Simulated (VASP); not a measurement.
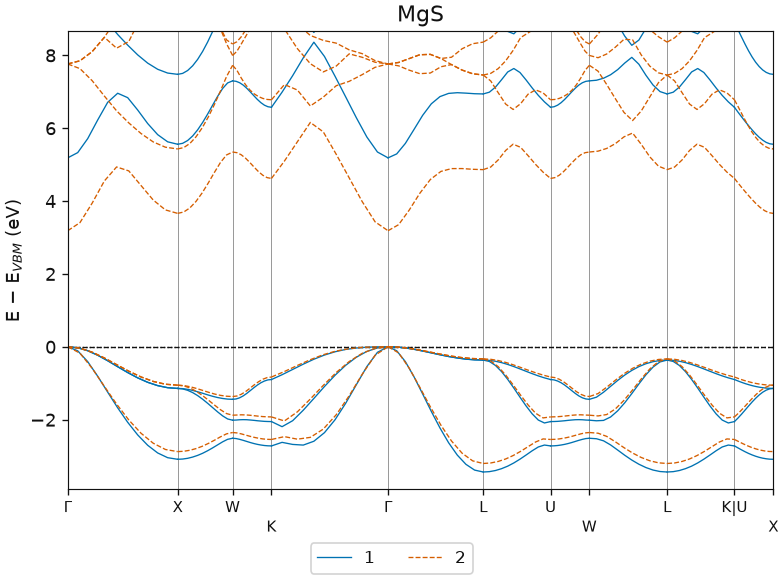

Band structures of zincblende MgS, space group F-43m (No. 216), 2 atoms in the primitive cell (cubic a = 5.666 Å), by two methods on the same cell. Each is counted from its own valence-band top.

Question: Which curve is which? The methods: LDA, PBE0.

Answer: 1 is PBE0; 2 is LDA. PBE0 gives a gap of 5.18 eV along the path and LDA gives a gap of 3.18 eV along the path.

Settings. PBE0: VASP PAW PBE potentials, release 64 (S, Mg), no spin polarisation, no spin-orbit coupling, 6×6×6 k mesh, 520 eV cutoff, Gaussian smearing of 0.02 eV (VASP 6.6.1). LDA: VASP PAW LDA potentials, release 64 (S, Mg), no spin polarisation, no spin-orbit coupling, 8×8×8 k mesh, 520 eV cutoff, Gaussian smearing of 0.02 eV (VASP 6.6.1).

The usual form of MgS is rocksalt. The cell was derived from a database entry in an earlier step, so it needn't be the measured one. LDA, GGA and most meta-GGA functionals understate gaps. PBE0: the PAW data sets were made with another functional.

Wall time of the runs with 2 atoms in the input: LDA band structure, 15 s; PBE0 band structure, 13 min. They ran on one MPI rank of Intel Xeon 6975P-C (Granite Rapids). Launch command: `mpirun -np 1 vasp_std > vasp.out`. Each time covers all that its run computed. The hosts were shared with other jobs.
